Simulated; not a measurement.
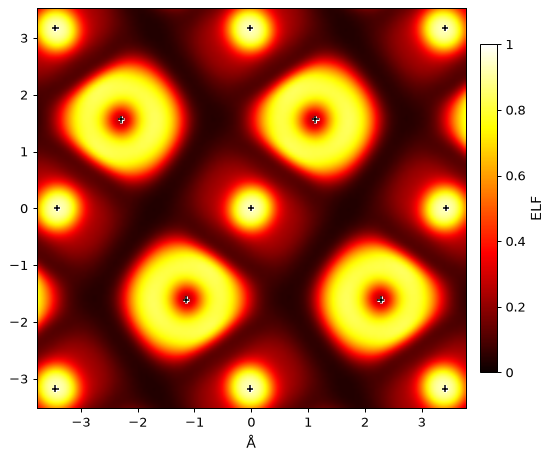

The ELF on a plane through atoms (crosses mark nuclei in the plane).

Level of theory: Kohn-Sham DFT of a periodic cell, r2SCAN, built-in PAW.

Candidates:
A. Ta, a = 2.88 Å, b = 2.88 Å, c = 5.13 Å, α = 90.00°, β = 90.00°, γ = 120.00°. Space group P6₃/mmc; a cell that goes back to a database of computed crystals (as listed there, or changed since), not necessarily the ambient phase.
B. AlAu, a = 3.29 Å, b = 3.29 Å, c = 3.29 Å, α = 90.00°, β = 90.00°, γ = 90.00°. Space group Pm-3m; a cell that goes back to a database of computed crystals (as listed there, or changed since), not necessarily the ambient phase; computed pressure about −10 GPa in this cell.
C. CuO, a = 4.69 Å, b = 3.43 Å, c = 5.13 Å, α = 90.00°, β = 99.65°, γ = 90.00°. Space group Cc; not relaxed (largest force 0.7 eV/Å).

Question: Which system is this?

Answer: Candidate C: CuO on the (101̄) plane of the conventional cell, which holds Cu and O. Cu–O (1.93 Å): the ELF peaks at about 0.85 in the valence shell of O, 0.6 Å from its nucleus, and is about 0.20 at the midpoint; no localised pair shows between them. Cu–O (1.98 Å): the ELF peaks at about 0.85 in the valence shell of O, 0.6 Å from its nucleus, and is about 0.20 at the midpoint; no localised pair shows between them.

Timing: 3 timed runs behind this (r2SCAN single point; inputs of 2 to 4 atoms) took 3.4 to 37 s of wall time each, on 2 threads of Intel Xeon at 2.5 GHz (Skylake/Cascade Lake). Launch command: `dft run input.yaml --threads 2 --pin off --max-ram 5632MiB --backend cpu --events-out ev --progress --plain --runs-dir out`. The hosts were shared with other jobs. The program was a development build.
